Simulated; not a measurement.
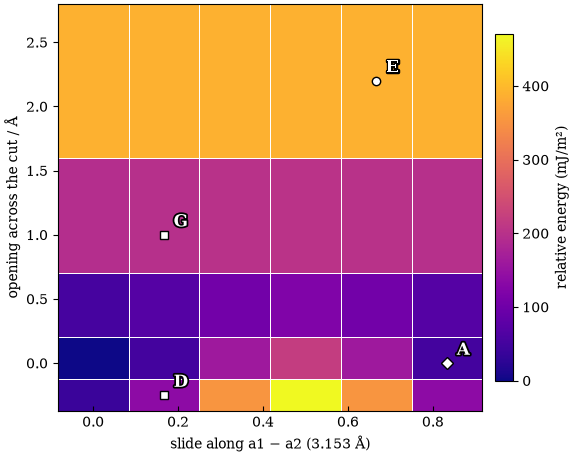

MoS₂ (R3m, No. 160; 9 atoms in the cell). 
- Rigid slide and opening across a plane, one cut a cell; the plane is (0 0 −1) of the conventional cell, and the faces at the cut hold S and S.
- First axis: slide along a1 − a2 (3.153 Å). Second axis: opening across the cut.
- Nothing is relaxed (rigid halves).
- Grid: 6 × 5 points; 20 points were computed and 10 follow by symmetry.
- Points are written as (first, second).
- Energies are in mJ/m², from the lowest grid point.
- Method: DFT PBE+D3(BJ), scalar-relativistic, plane waves, PAW. Settings: cutoff 420 eV, k-mesh 10×10×2 in the order of the run's cell vectors, gaussian smearing 0.05 eV, no spin polarisation.

In the figure: one coloured cell a grid point, lettered points.

> Is D the lowest point of the computed grid?

No. D lies 137 mJ/m² above the lowest grid point, which is at (0.000, 0.00 Å).

> Rank the lettered points by energy, lowest first.

A (51 mJ/m²), D (137 mJ/m²), G (197 mJ/m²), E (388 mJ/m²).

PAW datasets: the set soft_1.

The run behind this (9 atoms in its input) took 20 min of wall time on 2 threads of Arm Neoverse N1. The command was `dft run input.yaml --threads 2 --pin off --max-ram 4096MiB --backend cpu --events-out ev --progress --plain --runs-dir out`. The host was shared, and the program was a development build.
